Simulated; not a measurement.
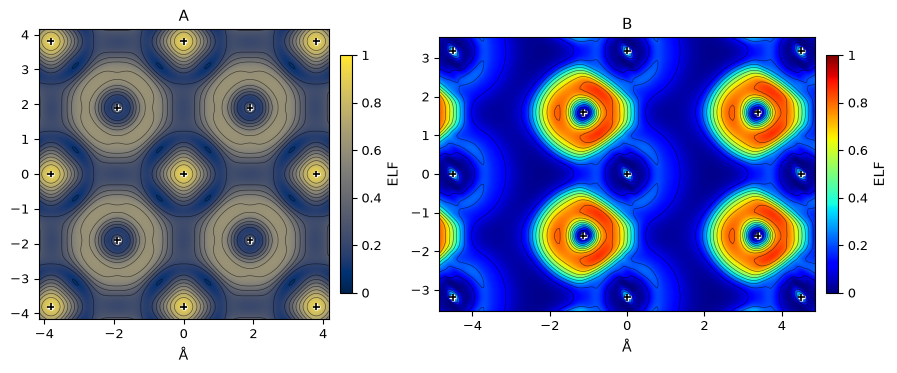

The electron localisation function of 2 systems, each on a plane through atoms (crosses mark nuclei in the plane).

Level of theory: DFT r2SCAN, scalar-relativistic, plane waves, PAW.

System 1: GaN, the (011) plane of the conventional cell. Space group F-43m; a cell that goes back to a database of computed crystals (as listed there, or changed since), not necessarily the ambient phase.

System 2: Fe2As, the (001) plane of the conventional cell. Space group P4/nmm; spin-polarised.

Match each panel to its system.

Panel A is system 2, Fe2As: the plane holds Fe and As. Panel B is system 1, GaN: the plane holds Ga and N. Ga–N (1.95 Å): the ELF peaks at about 0.85 in the valence shell of N, 0.7 Å from its nucleus, and is about 0.50 at the midpoint.

Cost: of two timed runs behind this (inputs of 2 to 6 atoms), the shorter took 3.4 s of wall time and the longer 27 min, on 1 to 2 threads of AMD EPYC (Zen 3) or Intel Xeon Platinum 8488C (Sapphire Rapids). The hosts were shared with other jobs. The program was a development build.
